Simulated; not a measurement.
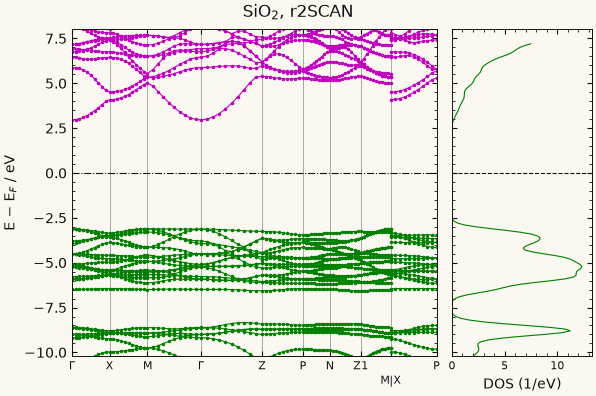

Band structure and density of states. Energies are counted from the Fermi level. The DOS curve is built from the levels of the k mesh with Gaussians 0.55 eV wide, which also blur the band edges; ripples of that width can come from the mesh.

**What lattice type does the k path imply?**

A body-centred tetragonal lattice: the path Γ–X–M–Γ–Z–P–N–Z1–M|X–P runs through the special points of its Brillouin zone.

The material is SiO2, space group I4/mmm, 12 atoms in the primitive cell; a = 8.944 Å, c = 5.224 Å (tetragonal axes).

Level of theory: r2SCAN, built-in PAW, no spin polarisation, no spin-orbit coupling, 6×6×6 k mesh, 500 eV cutoff.

**Metal, semiconductor or insulator, and what is the gap?**

The bands leave a gap. The gap along this path is 6.08 eV, from the valence-band top at M to the conduction-band bottom at Γ; the smallest direct gap, at Γ, is only slightly larger at 6.08 eV. At Γ the top valence band lies only 0.01 eV lower.

**How many bands meet at the valence-band top?**

Two bands meet at the valence-band top at M: it is doubly degenerate (spin aside). The next level lies only 0.17 eV lower.

**How much do the top valence band and the lowest conduction band disperse along the path?**

The top valence band spans 0.4 eV and the lowest conduction band 2.4 eV.

**What are the direct gaps at P, M and Γ?**

The direct gaps are 8.75 eV at P, 8.13 eV at M and 6.08 eV at Γ.

The PAW data sets were made with another functional. LDA, GGA and most meta-GGA functionals understate gaps. The usual form of SiO2 is α-quartz. In reduced coordinates of the cell that was run, X is (0, 0, 0.5), M is (−0.5, 0.5, 0.5), Z is (0.335, 0.335, −0.335), P is (0.25, 0.25, 0.25), N is (0, 0.5, 0) and Z1 is (−0.335, 0.665, 0.335).

The r2SCAN band structure behind this (12 atoms in its input) took 34 s of wall time on 4 threads of Arm Neoverse V1, with a peak memory of 1.5 GiB. The command was `dft run input.yaml --threads 4 --pin off --max-ram 11264MiB --backend cpu --events-out ev --progress --plain --runs-dir out`. The host was shared, and the program was a development build.
